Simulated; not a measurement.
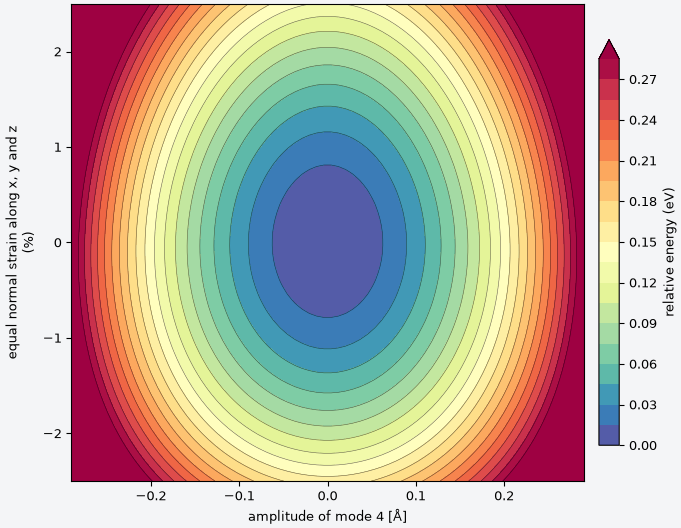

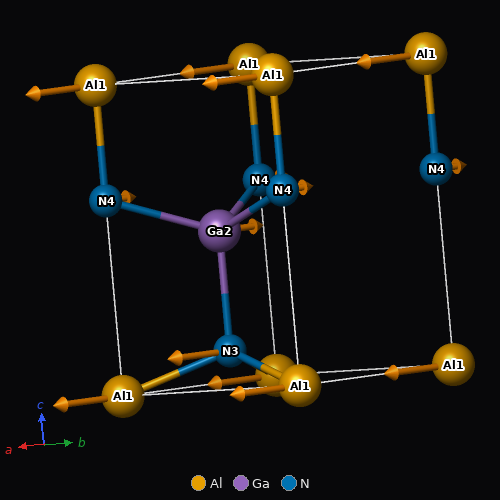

Energy landscape of AlGaN₂ (P3m1, No. 156; 4 atoms in the cell). The energy is mapped over a normal mode and a strain (zone-centre modes of the 4-atom cell of this scan) (x along [1 0 0], y along [1 2 0], z along [0 0 1] of the conventional cell). First axis: amplitude of mode 4 (182 cm⁻¹), largest displacement in the unstrained cell. Second axis: equal normal strain along x, y and z. Nothing is relaxed (the pattern is fixed in fractional coordinates). The scan uses a 5 × 5 grid; 15 points were computed and 10 follow by symmetry. Points are written as (first, second). Energies are in eV per cell, from the lowest grid point. All numbers below come from an electronic-structure code, DFT PBE, scalar-relativistic, plane waves, PAW. Settings: cutoff 520 eV, k-mesh 9×9×6 in the order of the run's cell vectors, gaussian smearing 0.05 eV, no spin polarisation.

The picture shows filled contours, one colour for all values above the top of the scale. Between grid points the surface is interpolated. The second picture is the structure at the lowest point

**What does the map say about the system?**

The lowest grid point is at (0.000 Å, 0.00 %). No other kind of well shows on this grid. The highest grid point, (−0.290 Å, 2.50 %), lies 0.454 eV above the lowest. The gap on the k-mesh is 2.7 eV at the lowest point and runs from 1.8 to 3.2 eV over the map.

Grid values (eV):

```
second ↓, first →  −0.290  −0.145  0.000  0.145  0.290
             2.50   0.454   0.214  0.134  0.214  0.454
             1.25   0.347   0.113  0.035  0.113  0.347
             0.00   0.303   0.075  0.000  0.075  0.303
            −1.25   0.330   0.110  0.038  0.110  0.330
            −2.50   0.436   0.225  0.157  0.225  0.436
```

Each point was launched as `dft run input.yaml --threads 1 --pin off --max-ram 2048MiB --backend cpu --events-out ev --progress --plain --runs-dir out`. The whole map (15 points run) took 4.6 min on 1 thread of Intel(R) Xeon(R) Platinum 8259CL CPU @ 2.50GHz (Skylake/Cascade Lake), on a shared host.

PAW datasets: the set soft_1.
